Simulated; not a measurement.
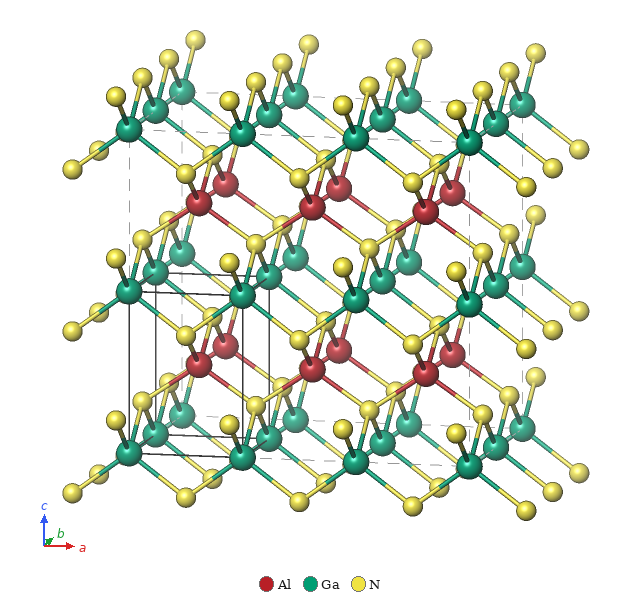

We look at a ball-and-stick model of the crystal from a general direction. The structure is repeated 3×2×2 times; solid lines mark one conventional unit cell. Some neighbours outside the box are added.

AlGaN₂, space group P-4m2 (No. 115), a = 3.14 Å, b = 3.14 Å, c = 4.42 Å, α = 90.00°, β = 90.00°, γ = 90.00°.

Setup: DFT, HSE06 with spin-orbit coupling, plane waves, PAW; wavefunction cutoff 420 eV, k-point mesh 4×4×4, no moments seeded, so the run stays non-magnetic, spinor wavefunctions.

Is it conducting or gapped at this level?

An insulator at this level, with a gap of 4.17 eV, direct.

Starting structure: a structure listed in the Materials Project. Earlier steps of the study may have refined or changed the cell and positions. The program was used for an electronic-structure calculation on it.

The run behind this (4 atoms in its input) needed 85 s on 2 threads of Arm Neoverse V2, with a peak memory of 1.6 GiB. The host was shared, so the time is rough. The program was a development build.
